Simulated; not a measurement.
Zn: several calculations on one system

**1. Relaxation**

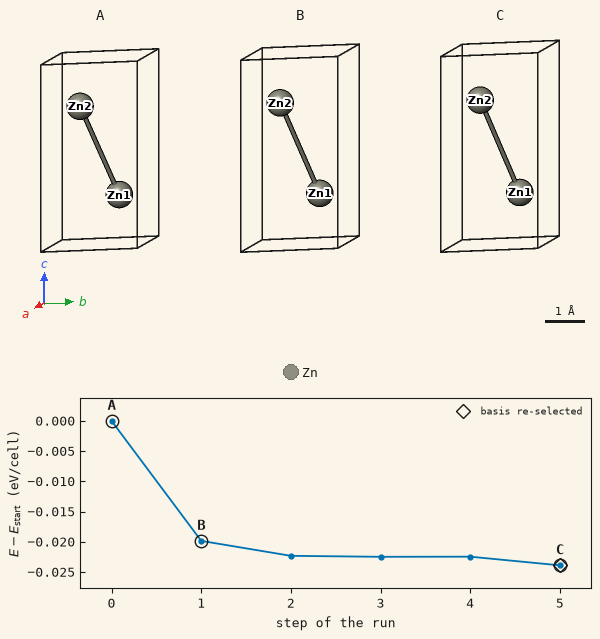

Frames of a relaxation of crystalline Zn (set up in P6_3/mmc), marked on the history of the run. A ball-and-stick model of the cell of the calculation, seen slightly off an axis.

Method: DFT PBE, scalar-relativistic, plane waves, PAW.

Input file:
```yaml
crystal:
  lattice:
    - [2.6143598, 0.0, 0.0]
    - [-1.3071799, 2.264102, 0.0]
    - [0.0, 0.0, 4.87316102]
  atoms:
    - { symbol: Zn, position: [0.33333333, 0.66666667, 0.25] }
    - { symbol: Zn, position: [0.66666667, 0.33333333, 0.75] }
basis:
  ecutwfc: 420
kpoints:
  mp_grid: { grid: [18, 18, 10] }
hamiltonian:
  xc: pbe
scf:
  occupations: { method: gaussian, width: 0.1 }
output:
  forces: true
  stress: true
  eigenvalues: true
  write_density: true
  write_potential: true
  elf: true
  volumetric_format: npy
relax:
  adjacent_minimum: "off"
  f_tol: 0.005
  max_steps: 80
  cell: { stress_tol: 0.05 }
```

Launched with:
```bash
dft run input.yaml --threads 4 --pin off --max-ram 8192MiB --backend cpu --events-out ev --progress --plain --runs-dir out
```

### Describe the path.

The atoms keep their places relative to the cell (all moves are under 0.005 Å). The drawn cell changes as follows: a = b 2.614 → 2.635 Å (+0.8 %), c 4.873 → 5.092 Å (+4.5 %); the volume changes by +6.2 %. Near-neighbour distances that change, for instance: Zn1–Zn2 2.866 → 2.966 Å, Zn1–Zn1 2.614 → 2.635 Å. The space group stays P6_3/mmc (No. 194). After 4 accepted moves (5 points after the start) the energy has fallen by 23.9 meV per cell of the calculation. All forces vanish by symmetry, so only the cell relaxes. Pressure: 4.15 GPa at the start and 0.01 GPa at the end. The SCF was repeated once at an unchanged geometry on a basis and grid sized afresh for the cell, which shifted the energy by 1.4 meV per cell of the calculation at most. Energy changes below include the shifts from bases selected anew. From step 0 to 1: volume +4.0 %, energy −19.9 meV per cell of the calculation. From step 1 to 5: volume +2.1 %, energy −4.0 meV per cell of the calculation.

| step | E − E(0), meV/atom | pressure, GPa | volume, Å³/atom | note |
| --- | --- | --- | --- | --- |
| 0 | 0.00 | 4.15 | 14.423 |  |
| 1 | -9.93 | 1.11 | 15.001 |  |
| 2 | -11.16 | 0.09 | 15.259 |  |
| 3 | -11.24 | 0.11 | 15.285 |  |
| 4 | -11.23 | 0.00 | 15.313 |  |
| 5 | -11.95 | 0.01 | 15.313 | same geometry, new basis |

**2. Relaxation**

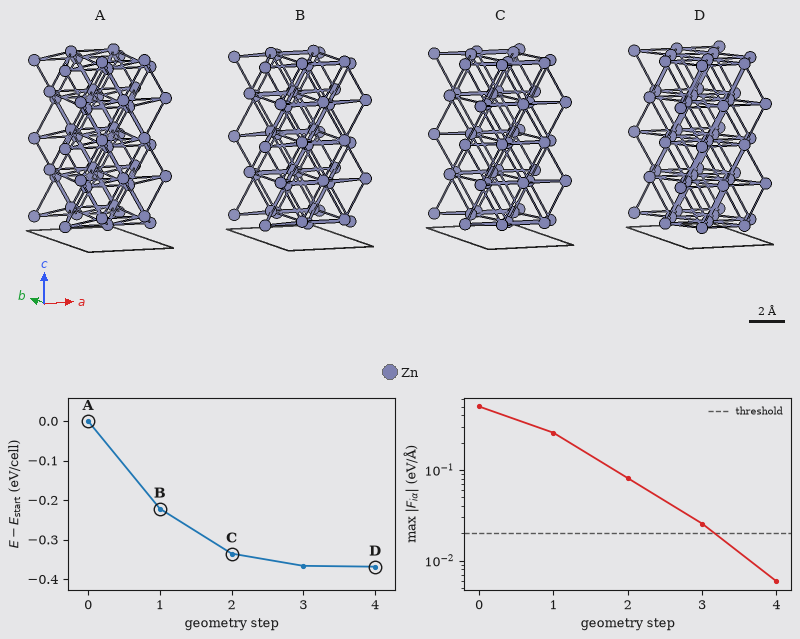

Frames of a relaxation of a slab of composition Zn (cut from the P6_3/mmc phase), marked on the history of the run. Style: ball-and-stick. Shown: the 2 × 2 repeat of the cell, outlined in the plane, without the vacuum, slightly off an axis.

Case: (1 0 0) slab, atoms relaxed. The slab is the (1 0 0) face of Zn.

Computed with DFT PBE, scalar-relativistic, plane waves, PAW. Set-up: plane-wave cutoff 420 eV; k-point mesh 13 × 7 × 1; occupations gaussian; smearing width 0.1 eV; no spin polarisation; dipole correction; atoms relaxed in a fixed cell; force threshold 0.02 eV/Å; at most 60 steps.

Q: What happens along the run?

A: Over 4 geometry steps the energy falls by 0.368 eV per cell of the calculation. The largest force component goes from 0.5 to 0.0059 eV/Å. The largest moves relative to the structure's centre, 0.56 Å, are those of Zn atoms. The cell stays as it was. Some distances before and after: Zn–Zn 2.635 → 2.745 Å, Zn–Zn 2.966 → 2.867 Å, Zn–Zn 2.635 → 2.677 Å. From step 0 to 1: Zn atoms move most (0.19 Å), energy −0.222 eV per cell of the calculation. From step 1 to 2: Zn atoms move most (0.19 Å), energy −0.114 eV per cell of the calculation. From step 2 to 4: Zn atoms move most (0.17 Å), energy −33.1 meV per cell of the calculation.

```json
{"step": "0", "E − E(0), meV/atom": "0.00", "largest force component, eV/Å": "0.5003"}
{"step": "1", "E − E(0), meV/atom": "-22.16", "largest force component, eV/Å": "0.2572"}
{"step": "2", "E − E(0), meV/atom": "-33.52", "largest force component, eV/Å": "0.0813"}
{"step": "3", "E − E(0), meV/atom": "-36.62", "largest force component, eV/Å": "0.0256"}
{"step": "4", "E − E(0), meV/atom": "-36.83", "largest force component, eV/Å": "0.0059"}
```

**3. A change**

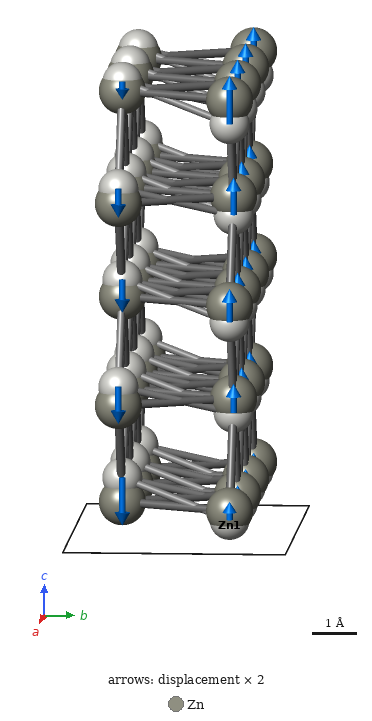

A (1 0 0) slab of Zn as cut from the relaxed bulk, drawn pale, and a changed version of it, drawn solid. The blue arrows show how the atoms are displaced, magnified 2 times. A ball-and-stick model of the 3 × 1 repeat of the cell, outlined in the plane, without the vacuum, seen from a free direction.

Computed with DFT PBE, scalar-relativistic, plane waves, PAW. Set-up: plane-wave cutoff 420 eV; occupations gaussian; smearing width 0.1 eV; no spin polarisation. The k-mesh is chosen for each cell (13×7×15, 13×7×1).

**What was done to the structure, and with what result?**

The atoms of the slab are relaxed at the bulk's in-plane cell. The surface energy (mean of the two faces) falls from 0.85 to 0.63 J/m². The top spacing, between the Zn and Zn planes, goes from 0.76 to 0.00 Å (−100.3 %), the bottom one (Zn to Zn) from 0.76 to 0.00 Å (−100.4 %). The work function of the top face goes from 4.34 to 4.19 eV. The lattice vectors keep their values. The largest moves relative to the structure's centre, 0.56 Å, are those of Zn atoms. Some distances before and after: Zn–Zn 2.635 → 2.635 to 2.745 Å, Zn–Zn 2.966 → 2.867 Å.

Wall-clock times, where recorded: PBE cell relaxation (2 atoms), 4.2 s; PBE single point (2 runs, 2 to 10 atoms), 1.1 to 11 s each; PBE relaxation (10 atoms), 55 s. They ran on 4 threads of AMD EPYC 9R45 (Zen 5). Each time covers all that its run computed. The hosts were shared with other jobs. The program was a development build.
